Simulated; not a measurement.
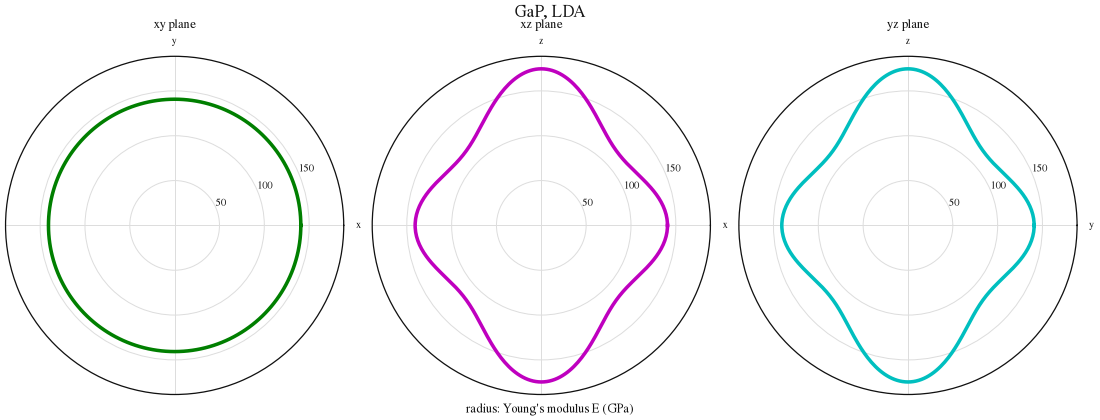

The figure shows the Young's modulus as a function of direction in the xy, xz and yz planes for GaP, space group P6_3mc (No. 186).

Structure:
```yaml
crystal:
  lattice:
    - [3.84172, 0.00000, 0.00000]
    - [-1.92086, 3.32703, 0.00000]
    - [0.00000, 0.00000, 6.33293]
  atoms:
    - { symbol: Ga, position: [0.33333, 0.66667, 0.00005] }
    - { symbol: Ga, position: [0.66667, 0.33333, 0.50005] }
    - { symbol: P, position: [0.33333, 0.66667, 0.37395] }
    - { symbol: P, position: [0.66667, 0.33333, 0.87395] }
```

How it was computed, with an electronic-structure code: plane-wave DFT, no spin polarisation; elastic constants in Voigt order on the axes of the given cell. Level: LDA.

| setting | value |
| --- | --- |
| k mesh | 6×6×3 |
| occupations | fixed |
| potentials | built-in PAW |
| wave cutoff | 420 eV |
| density cutoff | 1680 eV |
| program settings | xc grid level 1 |

This calculation gives: bulk modulus 77.4 GPa, shear modulus 53.9 GPa, least Young's modulus over all directions 117.2 GPa and largest 174.6 GPa.

Now Ga is replaced by In on all its sites, which gives InP in the same structure (cell of 25.73 Å³/atom against 20.24). Predict the effect.

The bulk modulus falls from 77.4 to 58.9 GPa (−24 %), the shear modulus falls from 53.9 to 33.4 GPa (−38 %), the least Young's modulus over all directions falls from 117.2 to 75.4 GPa (−36 %) and the largest falls from 174.6 to 113.1 GPa (−35 %).

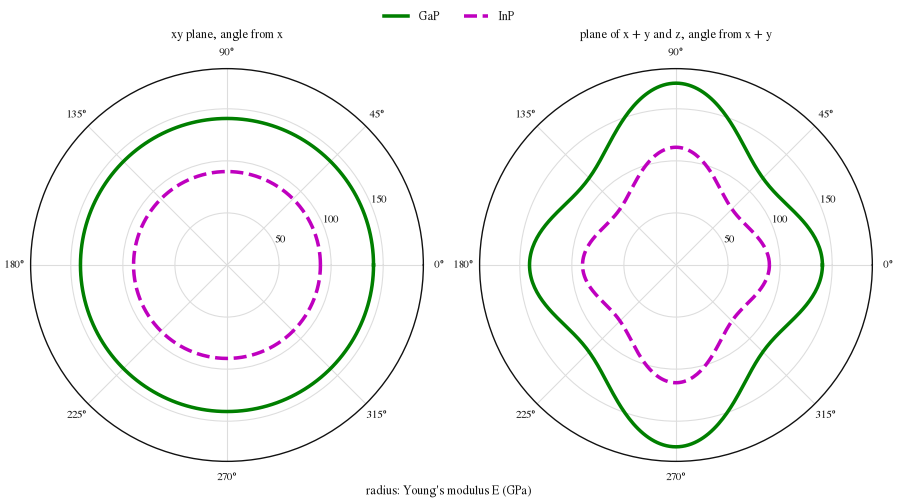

The two results together.

Two timed runs behind this (LDA elastic-constant; inputs of 4 atoms) took 2.4 min of wall time each, on 2 threads of AMD EPYC (Zen 3). Launch command: `dft run input.yaml --threads 2 --pin off --max-ram 5632MiB --backend cpu --events-out ev --progress --plain --runs-dir out`. The hosts were shared, and the program was a development build.
